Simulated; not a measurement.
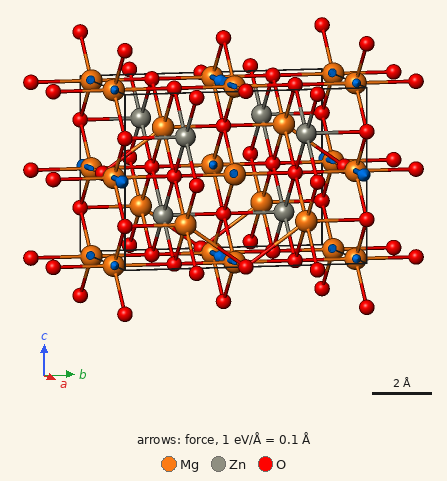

Starting geometry of a defect cell of composition Mg6Zn2O7 (cell charge +2) (started half-way along a vacancy jump, in the symmetry of that start) with the computed forces as blue arrows. The picture is a ball-and-stick view of the conventional cell (2 times the calculation's cell) (origin shifted), seen slightly off an axis. Lengths and directions refer to the drawn axes.

Level of theory: DFT PBE, scalar-relativistic, plane waves, PAW. Settings: plane-wave cutoff 420 eV; k-point mesh 4 × 4 × 4; occupations gaussian; smearing width 0.05 eV; no spin polarisation; atoms relaxed in a fixed cell; force threshold 0.02 eV/Å; at most 60 steps.

Is this structure relaxed? If not, where do the atoms go?

It isn't relaxed: the largest force vector, on Mg atoms, is 15.22 eV/Å. The final displacements have little in common with the starting forces (cosine between the two patterns 0.13). The atom that moves furthest is an O atom (1.41 Å along +c). Largest moves by element: O 1.41 Å, Mg 0.21 Å, Zn 0.14 Å. The cell doesn't change. Near-neighbour distances that change, for instance: Mg–O 3.380 → 2.142 Å, Mg–O 1.512 → 2.142 Å, Mg–O 2.618 → 2.138 Å, Mg–O 2.138 → 2.009 Å. New near contacts form: Mg–O (3.38 → 2.14 Å). Bond angles that change, for instance: Mg–O–Mg 180.0° → 96.9°, O–Mg–O 135.0° → 93.4°, O–Mg–O 135.0° → 173.1°. Over 9 accepted moves (10 points after the start) the energy falls by 7.104 eV per cell of the calculation. The largest force component goes from 11 to 0.0091 eV/Å. 1 step only repeated the SCF at the same geometry. Cost: 84 s on 4 threads of Arm Neoverse V1, on a shared host, peak memory 0.69 GiB.

Limits of the set-up: the periodic images lie only 6.0 Å apart, so the values are limited by the cell's size; the cell is charged, on a uniform background, and energies carry no finite-size correction.
